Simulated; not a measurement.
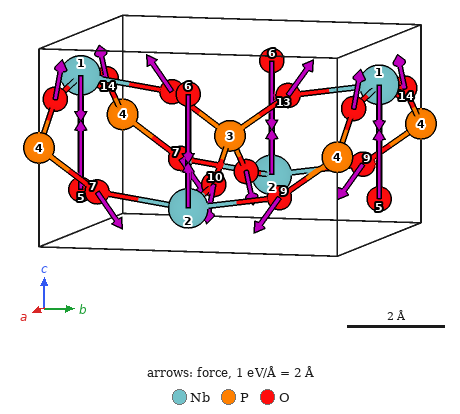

Starting geometry of crystalline NbPO5 (set up in P4/nmm) with the computed forces as purple arrows. Style: ball-and-stick. Shown: the cell of the calculation, slightly off an axis.

Level of theory: DFT, PBE, plane-wave PAW, default files, scalar-relativistic. Set-up: plane-wave cutoff 420 eV; k-point mesh 4 × 4 × 6; occupations fermi dirac; smearing width 0.02 eV; no spin polarisation; atoms relaxed in a fixed cell; force threshold 0.02 eV/Å; at most 60 steps.

Question: What follows when this structure is relaxed?

Answer: It isn't relaxed: the largest force vector, on O atoms, is 0.74 eV/Å. The final displacements follow the starting forces only in part (cosine between the two patterns 0.59). The energy falls by 54.3 meV per cell of the calculation in 4 accepted moves (5 points after the start). Largest force component: 0.74 eV/Å at the start, 0.0031 eV/Å at the end. The line search rejected the trial step at point 3 of the run, counted from 0. The largest moves, 0.048 Å, are those of O atoms. Largest moves by element: O 0.048 Å, Nb 0.025 Å. P stays in place. The cell stays as it was. Some distances before and after: Nb–O 2.376 → 2.353 Å, Nb–O 1.744 → 1.766 Å, O–P 1.524 → 1.535 Å. The space group stays P4/nmm (No. 129).

Run time: the run behind this (14 atoms in its input) needed 81 s of wall time on one thread of Arm Neoverse V1. The command was `dft run input.yaml --threads 1 --pin off --max-ram 2560MiB --backend cpu --events-out ev --progress --plain --runs-dir out`. The host was shared with other jobs. The program was a development build.
